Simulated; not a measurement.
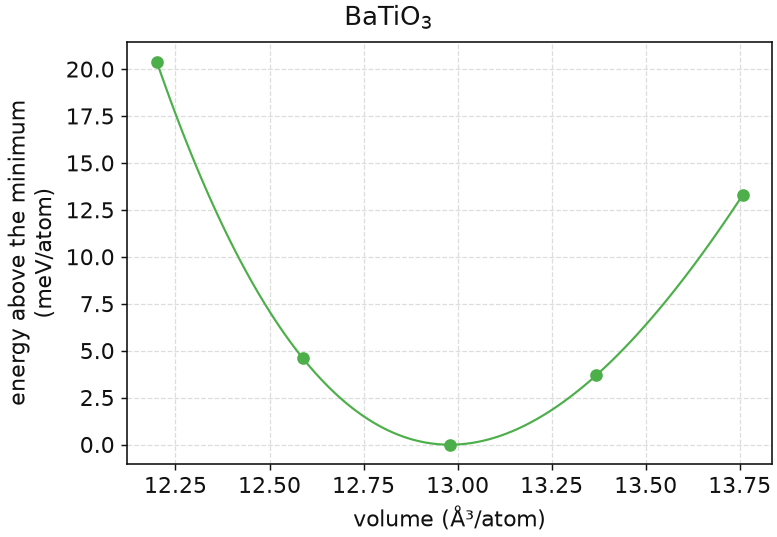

Plotted: energy above the minimum against volume for BaTiO₃, space group P4mm (No. 99).

Cell as given: a = 3.972 Å, b = 3.972 Å, c = 4.113 Å, α = 90.00°, β = 90.00°, γ = 90.00°; 5 atoms.

How it was computed, with an electronic-structure code: third-order Birch-Murnaghan fit to density functional energies at scaled volumes of the given relaxed cell, shape and atoms relaxed at each volume (as far as symmetry leaves them free); energies count from the fitted minimum; plane waves with PAW datasets, Γ-centred k mesh. Level: r2SCAN, no spin polarisation.

wave cutoff 500 eV; k mesh 8×8×8; occupations Gaussian; smearing width 0.02 eV.

**How stiff is the solid, and where is its volume at rest?**

A third-order Birch–Murnaghan fit gives V0 = 12.98 Å³/atom, B0 = 113 GPa.

Caveats: pressure derivative unusual.

Cost: 4 of the runs behind this (inputs of 5 atoms) needed 44 to 62 s of wall time each, on 2 threads of Intel Xeon 6975P-C (Granite Rapids). The hosts were shared with other jobs. The program was a development build.
